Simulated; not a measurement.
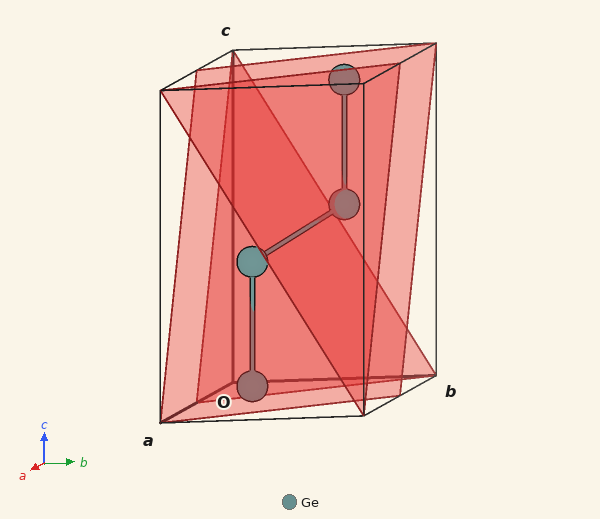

For Ge, the end point of a relaxation with DFT PBE, scalar-relativistic, plane waves, PAW: every member of one family of equally spaced planes, hx + ky + lz = a whole number, that cuts the unit cell is shaded (one member passes through the origin O, touching the cell only at an edge or corner). All values are computed from the atomic coordinates in the standard setting (tolerance 0.002 Å).

a = 4.058 Å, b = 4.058 Å, c = 6.693 Å, α = 90.00°, β = 90.00°, γ = 120.00°.

> What are the Miller indices?

(2 1 1), in four indices (2 1 −3 1); the opposite sign names the same planes. The member next to the origin meets the axes a at 1/2, b at 1, c at 1.

> What is the spacing?

d = 1.303 Å.

> Which atoms of the cell lie in these planes (within 0.03 Å)?

No atom.

A run of the PBE cell relaxation behind this (4 atoms in its input) needed 22 s on one thread of Arm Neoverse V2. The host was shared, and the program was a development build.
